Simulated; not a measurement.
# Mending a single-point calculation on ZrO2

System: ZrO2 (24 atoms in the cell).
Method of the first run: DFT, PBEsol, plane waves, PAW.

The structure derives from a Materials Project entry. Text and figures count atoms from 1; the logs count them from 0 in places.

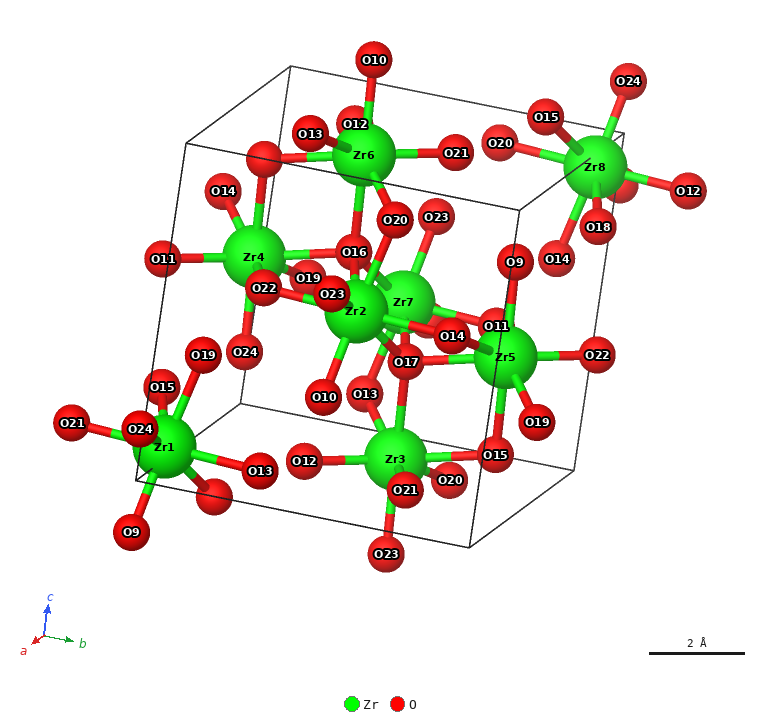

Figure 1. The structure (ball-and-stick view of the cell of the calculation, seen slightly off an axis; bonded neighbours outside the cell are drawn too; atoms are numbered from 1 in the order of the input). An atom can appear more than once, as a periodic image.

**Input, the first run**
```yaml
crystal:
  lattice:
    - [4.2511902076, 0.0, 5.2149596092]
    - [-5.128211332, 5.2112573427, 0.0073772858]
    - [-5.128211332, -5.2112573427, 0.0073772858]
  atoms:
    - { symbol: ZRx, position: [0.7906128987, 0.0122793735, 0.0555228828] }
    - { symbol: Zr, position: [0.7906128987, 0.5122793735, 0.5555228828] }
    - { symbol: Zr, position: [0.2906128987, 0.5555228828, 0.0122793735] }
    - { symbol: Zr, position: [0.2906128987, 0.0555228828, 0.5122793735] }
    - { symbol: Zr, position: [0.7093871013, 0.9444771172, 0.4877206265] }
    - { symbol: Zr, position: [0.7093871013, 0.4444771172, 0.9877206265] }
    - { symbol: Zr, position: [0.2093871013, 0.4877206265, 0.4444771172] }
    - { symbol: Zr, position: [0.2093871013, 0.9877206265, 0.9444771172] }
    - { symbol: O, position: [0.8412523192, 0.9673298513, 0.8038961587] }
    - { symbol: O, position: [0.8412523192, 0.4673298513, 0.3038961587] }
    - { symbol: O, position: [0.3412523192, 0.8038961587, 0.4673298513] }
    - { symbol: O, position: [0.3412523192, 0.3038961587, 0.9673298513] }
    - { symbol: O, position: [0.0203441721, 0.3633429381, 0.1056158405] }
    - { symbol: O, position: [0.0203441721, 0.8633429381, 0.6056158405] }
    - { symbol: O, position: [0.4796558279, 0.8943841595, 0.1366570619] }
    - { symbol: O, position: [0.4796558279, 0.3943841595, 0.6366570619] }
    - { symbol: O, position: [0.5203441721, 0.6056158405, 0.3633429381] }
    - { symbol: O, position: [0.5203441721, 0.1056158405, 0.8633429381] }
    - { symbol: O, position: [0.9796558279, 0.1366570619, 0.3943841595] }
    - { symbol: O, position: [0.9796558279, 0.6366570619, 0.8943841595] }
    - { symbol: O, position: [0.6587476808, 0.6961038413, 0.0326701487] }
    - { symbol: O, position: [0.6587476808, 0.1961038413, 0.5326701487] }
    - { symbol: O, position: [0.1587476808, 0.5326701487, 0.6961038413] }
    - { symbol: O, position: [0.1587476808, 0.0326701487, 0.1961038413] }
basis:
  ecutwfc: 420
  xc_grid: 2
kpoints:
  mp_grid: { grid: [2, 2, 2], shift: [0.5, 0.5, 0.5] }
hamiltonian:
  xc: pbesol
scf:
  occupations: { method: gaussian, width: 0.02 }
  max_iter: 100
output:
  forces: true
  eigenvalues: true
  stress: true
```

Launched with:
```bash
dft run input.yaml --threads 8 --pin off --max-ram 16384MiB --backend cpu --events-out ev --progress --plain --runs-dir out
```

Hardware: 8 threads of Arm Neoverse V1, 24 GiB of memory available, shared host.

**Output (the first run)**
```
Error: YAML parse error: error: line 7 column 17: `ZRx` is not an element symbol (H … Og, case-exact)
 --> <input>:7:17
  |
5 |     - [-5.128211332, -5.2112573427, 0.0073772858]
6 |   atoms:
7 |     - { symbol: ZRx, position: [0.7906128987, 0.0122793735, 0.0555228828] }
  |                 ^ `ZRx` is not an element symbol (H … Og, case-exact)
8 |     - { symbol: Zr, position: [0.7906128987, 0.5122793735, 0.5555228828] }
9 |     - { symbol: Zr, position: [0.2906128987, 0.5555228828, 0.0122793735] }
  |
```

> What should be changed in this input?

A setting was made wrong on purpose: an unknown element (`crystal.atoms[0].symbol`). The program refused the input: “YAML parse error: error: line 7 column 17: `ZRx` is not an element symbol (H … Og, case-exact) --> <input>:7:17 | 5 | - [-5.128211332, -5.2112573427, 0.0073772858] 6 | atoms: 7 | - { symbol: ZRx, position: [0.7906128987, 0.0122793735, 0.0555228828] } | ^ `ZRx` is not an element symbol (H … Og, case-exact) 8 | - { …”

A run of the same system that converges differs from this input as follows (lines with − go, lines with + come):
```diff
-    - { symbol: ZRx, position: [0.7906128987, 0.0122793735, 0.0555228828] }
+    - { symbol: Zr, position: [0.7906128987, 0.0122793735, 0.0555228828] }
-  max_iter: 100
```

**Output, shortened to warnings, some set-up lines, iterations and results (the second run)**
```
Basis set: ecut = 420 eV, 5467 PW (Γ), exchange–correlation on 90×100×100 points (8 copies of the dense FFT grid, shifted against one another)
Symmetry: 8 space group operations
k-points: 3 of 8
Initial density: superposition of atomic densities (neutral atoms: chi_scale 0, normalization atom), corrected by the library's trained network
[...]
SCF iter   1: F=—  HF=-42046.366229 eV  |F-HF|=—  |Δ(HF+E_count)|=         —  Δρ=1.86e-2  dr2=7.93e-1  ethr=1.77e-3  ⟨swp⟩=5.0  Hψ=1334  notcnv=0  defer=22
SCF iter   2: F=—  HF=-42046.185178 eV  |F-HF|=—  |Δ(HF+E_count)|=   1.81e-1  Δρ=4.95e-3  dr2=4.31e-2  ethr=4.13e-4  ⟨swp⟩=2.0  Hψ=611  notcnv=0  defer=54
SCF iter   3: F=—  HF=-42046.177089 eV  |F-HF|=—  |Δ(HF+E_count)|=   8.09e-3  Δρ=1.79e-3  dr2=5.39e-3  ethr=2.24e-5  ⟨swp⟩=2.0  Hψ=504  notcnv=0  defer=27
SCF iter   4: F=—  HF=-42046.177606 eV  |F-HF|=—  |Δ(HF+E_count)|=   5.16e-4  Δρ=4.13e-4  dr2=4.35e-4  ethr=2.81e-6  ⟨swp⟩=2.0  Hψ=568  notcnv=0  defer=27
SCF iter   5: F=—  HF=-42046.177606 eV  |F-HF|=—  |Δ(HF+E_count)|=   3.02e-7  Δρ=1.83e-4  dr2=8.80e-5  ethr=2.27e-7  ⟨swp⟩=2.0  Hψ=498  notcnv=0  defer=27
SCF iter   6: F=—  HF=-42046.177655 eV  |F-HF|=—  |Δ(HF+E_count)|=   4.87e-5  Δρ=3.71e-5  dr2=4.70e-6  ethr=4.58e-8  ⟨swp⟩=2.0  Hψ=465  notcnv=0  defer=27
SCF iter   7: F=—  HF=-42046.177658 eV  |F-HF|=—  |Δ(HF+E_count)|=   3.84e-6  Δρ=9.99e-6  dr2=3.66e-7  ethr=2.45e-9  ⟨swp⟩=2.0  Hψ=449  notcnv=0  defer=27
SCF iter   8: F=-42046.177659 eV  HF=-42046.177659 eV  |F-HF|=8.86e-9  |Δ(HF+E_count)|=   3.25e-7  Δρ=1.99e-6  dr2=1.37e-8  ethr=5.21e-11  ⟨swp⟩=10.0  Hψ=1291  notcnv=0
SCF 1 converged in 8 iterations: F = -42046.177659 eV  dr2 = 1.37e-8
SCF converged after 8 iterations
Free energy (F): -42046.177659 eV
Harris-Foulkes:  -42046.177659 eV  (|F-HF|=8.86e-9)
Internal energy: -42046.177659 eV  (E = F + TS)
E sigma→0 (E₀):  -42046.177659 eV
Fermi energy:    12.393810 eV
--- Per-component energies (eV) ---
  E_band       = -720.862021
  E_kinetic    = 5491.973512
  E_local      = -10096.549242  (includes V_loc(G=0)·N_el)
  E_nonlocal   = 1389.736082
  E_hartree    = 3373.406976
  E_xc         = -2467.681419
  E_vxc        = -3042.651531  (∫ρ·V_xc dr)
  E_paw        = -25628.627763  (= ΣΔE_a)
  E_vpaw       = -1210.226002  (= ΣTr[D̂ρ^β])
  E_aug_tail   = 0.039725  (compensation charges beyond the density's cutoff)
  E_ewald      = -14110.365898
  E_core_change = 1.890370  (= ΣΔE_core)
  E_smearing   = -0.000000  (= −TS)
  E_closure    = 0.000000  (closes the sum)
  Σ components = -42046.177659   (vs F -42046.177659, Δ=0.00e0)
--- Forces (eV/Å), atoms counted from 1 ---
  atom   1  Zr    -0.00173476     0.00060729    -0.00485333
  atom   2  Zr    -0.00173476     0.00060729    -0.00485333
  atom   3  Zr    -0.00173476    -0.00060729    -0.00485333
  atom   4  Zr    -0.00173476    -0.00060729    -0.00485333
  atom   5  Zr     0.00173476     0.00060729     0.00485333
  atom   6  Zr     0.00173476     0.00060729     0.00485333
  atom   7  Zr     0.00173476    -0.00060729     0.00485333
  atom   8  Zr     0.00173476    -0.00060729     0.00485333
  atom   9  O      0.00184365    -0.00270050    -0.00264873
  atom  10  O      0.00184365    -0.00270050    -0.00264873
  atom  11  O      0.00184365     0.00270050    -0.00264873
  atom  12  O      0.00184365     0.00270050    -0.00264873
  atom  13  O     -0.00389539     0.00156405     0.00343936
  atom  14  O     -0.00389539     0.00156405     0.00343936
  atom  15  O      0.00389539     0.00156405    -0.00343936
  atom  16  O      0.00389539     0.00156405    -0.00343936
  atom  17  O     -0.00389539    -0.00156405     0.00343936
  atom  18  O     -0.00389539    -0.00156405     0.00343936
  atom  19  O      0.00389539    -0.00156405    -0.00343936
  atom  20  O      0.00389539    -0.00156405    -0.00343936
  atom  21  O     -0.00184365    -0.00270050     0.00264873
  atom  22  O     -0.00184365    -0.00270050     0.00264873
  atom  23  O     -0.00184365     0.00270050     0.00264873
  atom  24  O     -0.00184365     0.00270050     0.00264873
  max |Σ_I F_I| component: 6.07e-18 eV/Å
--- Stress (GPa, compression-positive) ---
       -0.018763      -0.000000      -0.019129
       -0.000000      -0.011018       0.000000
       -0.019129       0.000000      -0.020366
  P = ⅓ Tr σ = -0.0167 GPa (-0.167 kbar)
```

**The two runs side by side**

| quantity | the first run | the second run |
| --- | --- | --- |
| outcome | refused | converged |
| free energy per atom (eV) | – | −1751.9241 |
| gap on the mesh (eV) | – | 3.87 |
| pressure (GPa) | – | −0.02 |
| volume per atom (Å³) | – | 11.63 |
| largest force (eV/Å) | – | 0.005 |
| SCF iterations | – | 8 |
| irreducible k-points | – | 3 |
| plane waves at Γ | – | 5467 |
